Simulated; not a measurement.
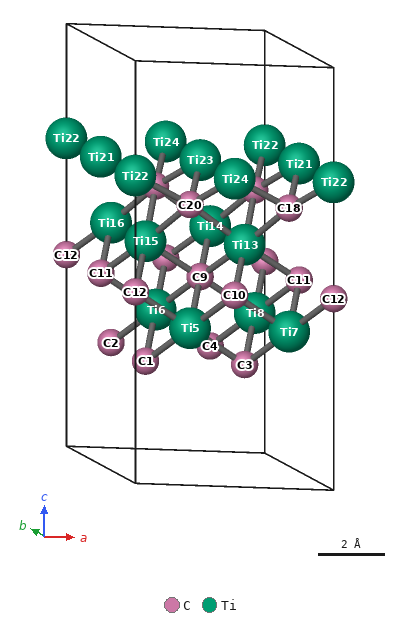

Figure 1. The structure as given in the input (ball-and-stick view of the cell of the calculation, with the vacuum cut short, seen slightly off an axis; atoms are numbered from 1 in the order of the input). Near neighbours in the crystal (not all of them lie inside the picture): C has 3 Ti at 2.17 Å; Ti has 6 C at 2.15 to 2.24 Å; C has 6 Ti at 2.05 to 2.24 Å; Ti has 3 C at 2.05 Å.

# TiC: single-point calculation (part 1 of 2)

- system: TiC (slab, 24 atoms in the cell)
- method: DFT PBE, scalar-relativistic, plane waves, PAW, no spin polarisation

The structure derives from an entry of the Crystallography Open Database. It belongs to a series of runs on one base structure; here: the slab at its places in the relaxed adsorbed structure. Figures and captions count atoms from 1; the log counts them from 0 in places.

What the program printed:
```
Engine: dft, x86_64-unknown-linux-gnu
Pseudopotentials: kind: paw
Pseudopotential: C, paw, valence charge 4, recommended cutoff 420 eV (normal), C.paw
Pseudopotential: Ti, paw, valence charge 12, recommended cutoff 420 eV (normal), Ti.paw
Functional definition: PBE
  parameter kappa = 0.804
  parameter beta = 0.06672455060314922
  exchange = pbe_x(kappa = kappa, mu = beta*pi^2/3)
  correlation = pbe_c(beta = beta)
Crystal: 24 atoms, lattice volume = 815.482 Å³
Basis set: ecut = 420 eV, 15881 PW (Γ), exchange–correlation on 90×90×360 points (8 copies of the dense FFT grid, shifted against one another)
Bands: 120, of which v1, the nominal top of the filled ones, is band 96 counted from 1 (95 counted from 0)
Symmetry: 1 space group operations
Space group: P1 (ITA 1), of the structure as read, at distance tolerance 9.3e-5 Å
k-points: 10 of 16 (time reversal used)
Non-local potential: C, projectors of the file, l = 0: 2, l = 1: 2, l = 2: 1
Non-local potential: Ti, projectors of the file, l = 0: 3, l = 1: 2, l = 2: 3, l = 3: 1
PAW form: soft (Blöchl's): semilocal exchange-correlation on the pseudo side does not see the compensation charge
PAW one-centre angular grid: C, 110 points (default); XC on 64 Gauss nodes
PAW one-centre angular grid: Ti, 590 points (default); XC on 64 Gauss nodes
Initial density: superposition of atomic densities (neutral atoms: chi_scale 0, normalization atom), corrected by the library's trained network
Initial wavefunctions: pseudopotential atomic-orbital guess
Functional: x = pbe(κ = 0.804, μ = 0.2195149727645171), c = pbe(β = 0.06672455060314922)
SCF iter   1: F=—  HF=-33004.394794 eV  |F-HF|=—  |Δ(HF+E_count)|=         —  Δρ=7.51e-3  dr2=7.88e0  ethr=1.77e-3  p=0.527 e·Å  D=1.17e-1 V/Å  ΔV_dip=-2.93 eV  dr2_dipole=3.05e0  V_vac-E_F(+/−)=4.14/7.07 eV  ⟨swp⟩=7.4  Hψ=5455  notcnv=0
efield: sawtooth ramp at fractional position 0.9210 (placed from the atoms, in the widest stretch of the axis that holds none; the zero of the levels goes with the place), width 0.0400; the density the first Hamiltonian is built on has a dipole p = 0.527 e·Å; the dipole correction subtracts the counter field D = 1.17e-1 V/Å, which shifts the + side's vacuum level by -2.93 eV against the − side's; the planar-averaged density in the ramp window peaks in size at 6.3e-6 e/Å³
preconditioner: auto → LDOS  [metal: Δε(μ)=0.034 eV  Ē_g=5.752 eV  σ=0.100 eV  W_gap=0.19  n_scr=136 (ndim 8)  ℏωp=12.7 eV  f_vac=0.612  D(μ)=21.48/eV (n_scr^D=136)  β→1.0]
SCF iter   2: F=—  HF=-33004.319998 eV  |F-HF|=—  |Δ(HF+E_count)|=   7.48e-2  Δρ=1.98e-3  dr2=1.97e-1  ethr=1.77e-3  p=0.424 e·Å  D=9.40e-2 V/Å  ΔV_dip=-2.36 eV  dr2_dipole=4.66e-2  V_vac-E_F(+/−)=4.40/6.76 eV  ⟨swp⟩=1.3  Hψ=1386  notcnv=0  defer=1
SCF iter   3: F=—  HF=-33004.318513 eV  |F-HF|=—  |Δ(HF+E_count)|=   1.49e-3  Δρ=7.84e-4  dr2=1.62e-2  ethr=1.02e-4  p=0.413 e·Å  D=9.16e-2 V/Å  ΔV_dip=-2.30 eV  dr2_dipole=4.30e-3  V_vac-E_F(+/−)=4.45/6.75 eV  ⟨swp⟩=2.0  Hψ=1505  notcnv=0  defer=65
SCF iter   4: F=—  HF=-33004.317547 eV  |F-HF|=—  |Δ(HF+E_count)|=   9.66e-4  Δρ=2.61e-4  dr2=8.68e-4  ethr=8.44e-6  p=0.408 e·Å  D=9.05e-2 V/Å  ΔV_dip=-2.27 eV  dr2_dipole=4.38e-5  V_vac-E_F(+/−)=4.49/6.76 eV  ⟨swp⟩=2.0  Hψ=1514  notcnv=0  defer=65
SCF iter   5: F=—  HF=-33004.317607 eV  |F-HF|=—  |Δ(HF+E_count)|=   6.03e-5  Δρ=1.69e-4  dr2=1.11e-3  ethr=4.52e-7  p=0.403 e·Å  D=8.94e-2 V/Å  ΔV_dip=-2.24 eV  dr2_dipole=2.02e-4  V_vac-E_F(+/−)=4.51/6.75 eV  ⟨swp⟩=3.1  Hψ=1979  notcnv=0  defer=65
SCF iter   6: F=—  HF=-33004.317567 eV  |F-HF|=—  |Δ(HF+E_count)|=   4.06e-5  Δρ=4.60e-5  dr2=8.58e-5  ethr=4.52e-7  p=0.401 e·Å  D=8.90e-2 V/Å  ΔV_dip=-2.23 eV  dr2_dipole=1.28e-5  V_vac-E_F(+/−)=4.52/6.75 eV  ⟨swp⟩=2.0  Hψ=1137  notcnv=0  defer=65
SCF iter   7: F=—  HF=-33004.317774 eV  |F-HF|=—  |Δ(HF+E_count)|=   2.08e-4  Δρ=1.46e-5  dr2=3.05e-6  ethr=4.47e-8  p=0.400 e·Å  D=8.88e-2 V/Å  ΔV_dip=-2.23 eV  dr2_dipole=1.87e-7  V_vac-E_F(+/−)=4.53/6.76 eV  ⟨swp⟩=2.0  Hψ=1488  notcnv=0  defer=63
SCF iter   8: F=—  HF=-33004.317775 eV  |F-HF|=—  |Δ(HF+E_count)|=   5.48e-7  Δρ=7.24e-6  dr2=5.57e-7  ethr=1.59e-9  p=0.400 e·Å  D=8.88e-2 V/Å  ΔV_dip=-2.23 eV  dr2_dipole=3.36e-9  V_vac-E_F(+/−)=4.53/6.76 eV  ⟨swp⟩=4.0  Hψ=2645  notcnv=0  defer=57
SCF iter   9: F=-33004.317775 eV  HF=-33004.317775 eV  |F-HF|=1.99e-8  |Δ(HF+E_count)|=   2.84e-7  Δρ=2.03e-6  dr2=5.75e-8  ethr=5.21e-11  p=0.400 e·Å  D=8.87e-2 V/Å  ΔV_dip=-2.23 eV  dr2_dipole=2.92e-9  V_vac-E_F(+/−)=4.53/6.76 eV  ⟨swp⟩=13.9  Hψ=6674  notcnv=0
SCF 1 converged in 9 iterations: F = -33004.317775 eV  dr2 = 5.75e-8
  greatest PAW one-centre occupation: 0.999 electrons in one spin orbital (limit 2), on the Ti atom at site 12 (counted from 0), in its partial waves of l = 0
SCF converged after 9 iterations
Free energy (F): -33004.317775 eV
Harris-Foulkes:  -33004.317775 eV  (|F-HF|=1.99e-8)
Internal energy: -33004.208323 eV  (E = F + TS)
E sigma→0 (E₀):  -33004.263049 eV
Entropy (-TS):   -0.109452 eV (-4.561 meV/atom)
Fermi energy:    0.582970 eV
Dipole field:    D = 0.088769 V/Å  (p = 0.400048 e·Å, saw-weighted, corrected)
Work function:   Φ+ = 4.5305 eV   Φ− = 6.7566 eV
Levels:          The Fermi level and band energies are counted from a zero that moves with the ramp; work functions are not
--- Per-component energies (eV) ---
  E_band       = -4022.916899
  E_kinetic    = 4307.300981
  E_local      = -225000.797439  (includes V_loc(G=0)·N_el)
  E_nonlocal   = 401.854131
  E_hartree    = 110280.498273
  E_xc         = -1746.774256
  E_vxc        = -2178.806078  (∫ρ·V_xc dr)
  E_paw        = -13745.432146  (= ΣΔE_a)
  E_vpaw       = -2107.583684  (= ΣTr[D̂ρ^β])
  E_aug_tail   = 0.001621  (compensation charges beyond the density's cutoff)
  E_efield     = 0.017756  (sawtooth field / dipole correction)
  E_vefield    = -5.838995  (∫n·V_field dr)
  E_ewald      = 92499.122757
  E_smearing   = -0.109452  (= −TS)
  E_closure    = 0.000000  (closes the sum)
  Σ components = -33004.317775   (vs F -33004.317775, Δ=0.00e0)
--- Forces (eV/Å), atoms counted from 1 ---
  atom   1  C     -0.00018519     0.00042959     0.89732797
  atom   2  C     -0.00086168    -0.00110118     0.89671550
  atom   3  C      0.00031229     0.00149073     0.89786718
  atom   4  C      0.00087921    -0.00071490     0.89629022
  atom   5  Ti    -0.00101216     0.00068776    -0.71400893
  atom   6  Ti    -0.00087134    -0.00167028    -0.71859404
  atom   7  Ti     0.00078942     0.00144340    -0.71548596
  atom   8  Ti     0.00084163    -0.00060942    -0.72018957
  atom   9  C     -0.00821385    -0.00494069    -0.17695843
  atom  10  C     -0.00246862    -0.00096037    -0.17976641
  atom  11  C      0.00752165    -0.00271720    -0.17578674
  atom  12  C      0.00162509     0.00803699    -0.17756155
  atom  13  Ti    -0.00141570    -0.00321384     0.00246623
  atom  14  Ti    -0.00445098     0.00059582    -0.00125217
  atom  15  Ti     0.00069136     0.00122031     0.00834274
  atom  16  Ti     0.00393762     0.00223180    -0.00588248
  atom  17  C     -0.00137616     0.00420029     0.03318853
  atom  18  C      0.00760725     0.00126664    -0.00723950
  atom  19  C     -0.00013197    -0.00357788    -0.01512348
  atom  20  C     -0.00572583    -0.00224433    -0.02204022
  atom  21  Ti     0.04774768    -0.03188233    -0.01967183
  atom  22  Ti     0.00964614     0.05744848     0.03161593
  atom  23  Ti    -0.04148216    -0.03452446    -0.01826538
  atom  24  Ti    -0.01340257     0.00910479     0.00394730
  max |Σ_I F_I| component: 6.51e-5 eV/Å
--- Band table (eV; the first three rows and the last of 10) ---
  k-point 0: bands = ["-56.2905", "-56.2410", "-56.2407", "-56.2346", "-56.1177", "-56.0743", "-56.0712", "-56.0703", "-55.6251", "-55.5767", "-55.5765", "-55.5764", "-32.8070", "-32.7494", "-32.7446", "-32.7430", "-32.7238", "-32.7229", "-32.7220", "-32.5408", "-32.5403", "-32.5384", "-32.4333", "-32.4308", "-32.4292", "-32.4063", "-32.3655", "-32.3628", "-32.3620", "-32.3353", "-32.3352", "-32.2915", "-32.2907", "-32.2894", "-32.2160", "-32.2160", "-32.1092", "-32.1090", "-32.1089", "-31.8734", "-31.8348", "-31.8347", "-31.8345", "-31.8223", "-31.8222", "-31.8222", "-31.7514", "-31.7514", "-11.4811", "-10.2740", "-9.5688", "-9.5573", "-9.5551", "-9.0090", "-9.0061", "-9.0056", "-8.6299", "-7.7826", "-7.7823", "-7.7821", "-4.8450", "-4.8435", "-4.8412", "-4.6753", "-3.5430", "-3.5410", "-3.5401", "-2.5275", "-2.5239", "-2.5229", "-2.4579", "-2.4559", "-2.4552", "-2.4230", "-2.2244", "-2.2219", "-2.2061", "-2.2055", "-2.2029", "-1.5334", "-1.5321", "-1.5310", "-1.1439", "-1.1439", "-1.1437", "-1.0823", "-1.0822", "-0.7158", "-0.7156", "-0.7154", "-0.1248", "0.3459", "0.8398", "0.8401", "0.8405", "0.8495", "0.8507", "0.8649", "0.8669", "0.8682", "1.2098", "1.2129", "1.2144", "1.5784", "1.5785", "2.2564", "2.2568", "2.2605", "2.4183", "2.4379", "2.4380", "2.9301", "2.9332", "2.9360", "3.2451", "3.2473", "3.2481", "3.2614", "3.2644", "3.4025"]
  k-point 1: bands = ["-56.2831", "-56.2471", "-56.2409", "-56.2358", "-56.1111", "-56.0792", "-56.0723", "-56.0710", "-55.6181", "-55.5837", "-55.5766", "-55.5764", "-32.7934", "-32.7443", "-32.7342", "-32.7334", "-32.6974", "-32.6949", "-32.6724", "-32.5249", "-32.5236", "-32.5057", "-32.4651", "-32.4646", "-32.4274", "-32.4173", "-32.3662", "-32.3617", "-32.3534", "-32.3528", "-32.3490", "-32.3215", "-32.3211", "-32.2796", "-32.2684", "-32.2269", "-32.0823", "-32.0823", "-32.0613", "-31.8656", "-31.8654", "-31.8652", "-31.8292", "-31.8226", "-31.8217", "-31.8217", "-31.8065", "-31.7637", "-11.2074", "-10.0924", "-9.7550", "-9.4956", "-9.4871", "-9.2839", "-9.0677", "-9.0659", "-8.5744", "-8.0671", "-7.8416", "-7.8412", "-4.5014", "-4.4966", "-4.4193", "-4.3125", "-3.4276", "-3.4269", "-3.3626", "-2.7805", "-2.7681", "-2.5530", "-2.5471", "-2.3958", "-2.3933", "-2.3221", "-2.3194", "-2.2937", "-2.1249", "-2.1110", "-2.0304", "-1.8803", "-1.8789", "-1.6297", "-1.4038", "-1.3313", "-1.3307", "-1.1512", "-1.0869", "-0.5362", "-0.3618", "-0.3411", "-0.3405", "0.1908", "0.4479", "0.4527", "0.5475", "0.7329", "0.7569", "0.7750", "0.7773", "0.7984", "1.1265", "1.1314", "1.2423", "1.3571", "1.5476", "2.0907", "2.1113", "2.3556", "2.3575", "2.5003", "2.7140", "2.7522", "2.7614", "2.8023", "2.8582", "3.1638", "3.1880", "3.1912", "3.2795", "3.2924"]
```

Cost: the PBE single point behind this (24 atoms in its input) took 8.7 s (wall time) on 4 threads of AMD EPYC 9R45 (Zen 5), with a peak memory of 2.3 GiB. Launch command: `dft run input.yaml --threads 4 --pin off --max-ram 10240MiB --backend cpu --events-out ev --progress --plain --runs-dir out`. The host was shared with other jobs. The program was a development build.
